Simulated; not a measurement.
**Ge: one change and its effect**

System: Ge (Fmmm, 4 atoms in the cell).
Method of run 1: DFT PBEsol, scalar-relativistic, plane waves, PAW, no spin polarisation.

The structure was made by swapping elements on the sites of another compound; it need not be a known phase. Text and figures count atoms from 1; the logs count them from 0 in places.

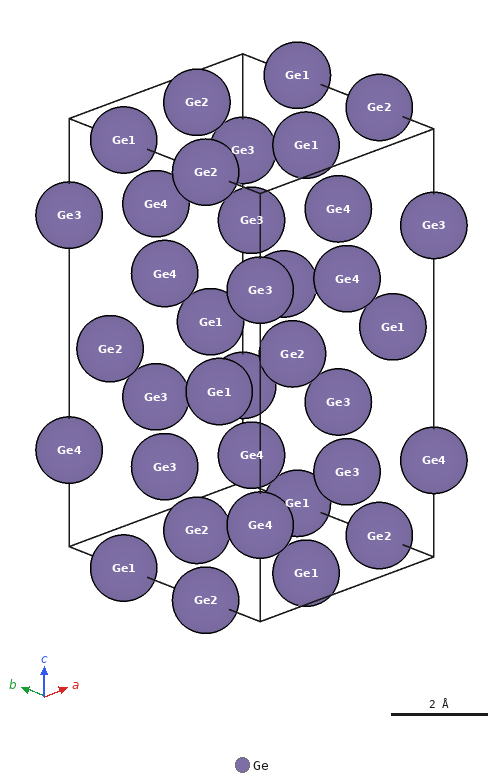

Figure 1. The input geometry (spheres-only view of the cell 4 times as large as that of the calculation, set on its symmetry axes, seen at an oblique angle; atoms are numbered from 1 in the order of the input).

### The input, run 1
```yaml
crystal:
  lattice:
    - [0.0, 2.8655025938, 4.8483885674]
    - [2.5372883064, 0.0, 4.8483885674]
    - [2.5372883064, 2.8655025938, 0.0]
  atoms:
    - { symbol: Ge, position: [0.7144543929, 0.2855456071, 0.7144543929] }
    - { symbol: Ge, position: [0.2855456071, 0.7144543929, 0.2855456071] }
    - { symbol: Ge, position: [0.7744268724, 0.7744268724, 0.2255731276] }
    - { symbol: Ge, position: [0.2255731276, 0.2255731276, 0.7744268724] }
basis:
  ecutwfc: 420
kpoints:
  mp_grid: { grid: [12, 12, 12] }
hamiltonian:
  xc: pbesol
scf:
  occupations: { method: gaussian, width: 0.1 }
output:
  forces: true
  stress: true
  eigenvalues: true
```

Hardware: 1 thread of an Arm (aarch64) CPU, shared host.

### Output, shortened to warnings, some set-up lines, iterations and results (run 1)
```
Basis set: ecut = 420 eV, 1405 PW (Γ), exchange–correlation on 80×80×54 points (8 copies of the dense FFT grid, shifted against one another)
Symmetry: 8 space group operations
k-points: 280 of 1728
Initial density: superposition of atomic densities (neutral atoms: chi_scale 0, normalization atom), corrected by the library's trained network
[...]
SCF iter   1: F=—  HF=-17013.204560 eV  |F-HF|=—  |Δ(HF+E_count)|=         —  Δρ=2.28e-3  dr2=2.00e-3  ethr=1.77e-3  ⟨swp⟩=5.6  Hψ=35756  notcnv=0  defer=21
SCF iter   2: F=—  HF=-17013.201863 eV  |F-HF|=—  |Δ(HF+E_count)|=   2.70e-3  Δρ=1.07e-3  dr2=5.20e-4  ethr=3.57e-6  ⟨swp⟩=2.0  Hψ=18750  notcnv=0  defer=26
SCF iter   3: F=—  HF=-17013.201882 eV  |F-HF|=—  |Δ(HF+E_count)|=   1.90e-5  Δρ=6.09e-4  dr2=1.93e-4  ethr=9.28e-7  ⟨swp⟩=1.0  Hψ=9168  notcnv=0  defer=26
SCF iter   4: F=—  HF=-17013.201877 eV  |F-HF|=—  |Δ(HF+E_count)|=   5.06e-6  Δρ=7.86e-5  dr2=3.75e-6  ethr=3.44e-7  ⟨swp⟩=2.1  Hψ=10909  notcnv=0  defer=26
SCF iter   5: F=—  HF=-17013.201870 eV  |F-HF|=—  |Δ(HF+E_count)|=   7.25e-6  Δρ=3.12e-5  dr2=5.96e-7  ethr=6.69e-9  ⟨swp⟩=2.0  Hψ=17019  notcnv=0  defer=26
SCF iter   6: F=-17013.201869 eV  HF=-17013.201869 eV  |F-HF|=5.82e-9  |Δ(HF+E_count)|=   6.86e-7  Δρ=8.18e-6  dr2=4.21e-8  ethr=1.79e-10  ⟨swp⟩=6.9  Hψ=41998  notcnv=0
SCF 1 converged in 6 iterations: F = -17013.201869 eV  dr2 = 4.21e-8
SCF converged after 6 iterations
Free energy (F): -17013.201869 eV
Harris-Foulkes:  -17013.201869 eV  (|F-HF|=5.82e-9)
Internal energy: -17013.193683 eV  (E = F + TS)
E sigma→0 (E₀):  -17013.197776 eV
Entropy (-TS):   -0.008186 eV (-2.046 meV/atom)
Fermi energy:    11.892461 eV
--- Per-component energies (eV) ---
  E_band       = -410.907613
  E_kinetic    = 447.772053
  E_local      = -8432.695539  (includes V_loc(G=0)·N_el)
  E_nonlocal   = 1673.906307
  E_hartree    = 3700.661391
  E_xc         = -302.606068
  E_vxc        = -262.257994  (∫ρ·V_xc dr)
  E_paw        = -7908.861686  (= ΣΔE_a)
  E_vpaw       = -1238.960102  (= ΣTr[D̂ρ^β])
  E_aug_tail   = 0.000992  (compensation charges beyond the density's cutoff)
  E_ewald      = -6195.042880
  E_core_change = 3.671745  (= ΣΔE_core)
  E_smearing   = -0.008186  (= −TS)
  E_closure    = -0.000000  (closes the sum)
  Σ components = -17013.201869   (vs F -17013.201869, Δ=0.00e0)
--- Forces (eV/Å), atoms counted from 1 ---
  atom   1  Ge     0.00000000     0.69586968     0.00000000
  atom   2  Ge     0.00000000    -0.69586968     0.00000000
  atom   3  Ge     0.00000000     0.00000000     0.18390797
  atom   4  Ge     0.00000000     0.00000000    -0.18390797
  max |Σ_I F_I| component: 1.11e-16 eV/Å
--- Stress (GPa, compression-positive) ---
        6.170953       0.000000       0.000000
        0.000000       3.284651       0.000000
        0.000000       0.000000       2.970176
  P = ⅓ Tr σ = 4.1419 GPa (41.419 kbar)
```

For run 2 the input was changed thus:
```diff
-  mp_grid: { grid: [12, 12, 12] }
+  mp_grid: { grid: [6, 6, 6] }
```

How does run 2 compare with run 1?

The free energy of run 2 is 1.8 meV per atom higher, which measures how much it depends on this numerical setting. The pressure goes from 4.14 to 4.39 GPa. The largest force goes from 0.696 to 0.630 eV/Å. The number of SCF iterations is the same. The irreducible k-points go from 280 to 46.

### Output, shortened to warnings, some set-up lines, iterations and results (run 2)
```
Basis set: ecut = 420 eV, 1405 PW (Γ), exchange–correlation on 80×80×54 points (8 copies of the dense FFT grid, shifted against one another)
Symmetry: 8 space group operations
k-points: 46 of 216
Initial density: superposition of atomic densities (neutral atoms: chi_scale 0, normalization atom), corrected by the library's trained network
[...]
SCF iter   1: F=—  HF=-17013.197616 eV  |F-HF|=—  |Δ(HF+E_count)|=         —  Δρ=2.39e-3  dr2=2.54e-3  ethr=1.77e-3  ⟨swp⟩=5.7  Hψ=5857  notcnv=0  defer=4
SCF iter   2: F=—  HF=-17013.194898 eV  |F-HF|=—  |Δ(HF+E_count)|=   2.72e-3  Δρ=1.15e-3  dr2=7.98e-4  ethr=4.54e-6  ⟨swp⟩=2.0  Hψ=2900  notcnv=0  defer=6
SCF iter   3: F=—  HF=-17013.194855 eV  |F-HF|=—  |Δ(HF+E_count)|=   4.25e-5  Δρ=6.29e-4  dr2=2.78e-4  ethr=1.42e-6  ⟨swp⟩=1.0  Hψ=1514  notcnv=0  defer=6
SCF iter   4: F=—  HF=-17013.194816 eV  |F-HF|=—  |Δ(HF+E_count)|=   3.95e-5  Δρ=9.43e-5  dr2=4.94e-6  ethr=4.96e-7  ⟨swp⟩=2.0  Hψ=1816  notcnv=0  defer=6
SCF iter   5: F=—  HF=-17013.194807 eV  |F-HF|=—  |Δ(HF+E_count)|=   8.92e-6  Δρ=2.72e-5  dr2=4.13e-7  ethr=8.82e-9  ⟨swp⟩=2.0  Hψ=2801  notcnv=0  defer=6
SCF iter   6: F=-17013.194806 eV  HF=-17013.194806 eV  |F-HF|=8.51e-10  |Δ(HF+E_count)|=   4.46e-7  Δρ=9.05e-6  dr2=5.04e-8  ethr=1.79e-10  ⟨swp⟩=6.8  Hψ=6835  notcnv=0
SCF 1 converged in 6 iterations: F = -17013.194806 eV  dr2 = 5.04e-8
SCF converged after 6 iterations
Free energy (F): -17013.194806 eV
Harris-Foulkes:  -17013.194806 eV  (|F-HF|=8.51e-10)
Internal energy: -17013.187079 eV  (E = F + TS)
E sigma→0 (E₀):  -17013.190943 eV
Entropy (-TS):   -0.007728 eV (-1.932 meV/atom)
Fermi energy:    11.992981 eV
--- Per-component energies (eV) ---
  E_band       = -410.620346
  E_kinetic    = 447.868635
  E_local      = -8432.966958  (includes V_loc(G=0)·N_el)
  E_nonlocal   = 1673.827192
  E_hartree    = 3700.850386
  E_xc         = -302.664368
  E_vxc        = -262.326334  (∫ρ·V_xc dr)
  E_paw        = -7908.731823  (= ΣΔE_a)
  E_vpaw       = -1238.730478  (= ΣTr[D̂ρ^β])
  E_aug_tail   = 0.000992  (compensation charges beyond the density's cutoff)
  E_ewald      = -6195.042880
  E_core_change = 3.671745  (= ΣΔE_core)
  E_smearing   = -0.007728  (= −TS)
  E_closure    = 0.000000  (closes the sum)
  Σ components = -17013.194806   (vs F -17013.194806, Δ=0.00e0)
--- Forces (eV/Å), atoms counted from 1 ---
  atom   1  Ge     0.00000000     0.62964867     0.00000000
  atom   2  Ge     0.00000000    -0.62964867     0.00000000
  atom   3  Ge     0.00000000     0.00000000     0.12290921
  atom   4  Ge     0.00000000     0.00000000    -0.12290921
  max |Σ_I F_I| component: 0.00e0 eV/Å
--- Stress (GPa, compression-positive) ---
        7.505202       0.000000       0.000000
        0.000000       2.547999       0.000000
        0.000000       0.000000       3.111787
  P = ⅓ Tr σ = 4.3883 GPa (43.883 kbar)
```

### The two runs side by side

```tsv
quantity	run 1	run 2
outcome	converged	converged
free energy per atom (eV)	−4253.3005	−4253.2987
energy per atom, smearing taken to zero (eV)	−4253.2994	−4253.2977
gap on the mesh (eV)	0.00	0.00
pressure (GPa)	4.14	4.39
largest force (eV/Å)	0.696	0.630
SCF iterations	6	6
irreducible k-points	280	46
plane waves at Γ	1405	1405
wall time (shared host)	29 s	5.1 s
```
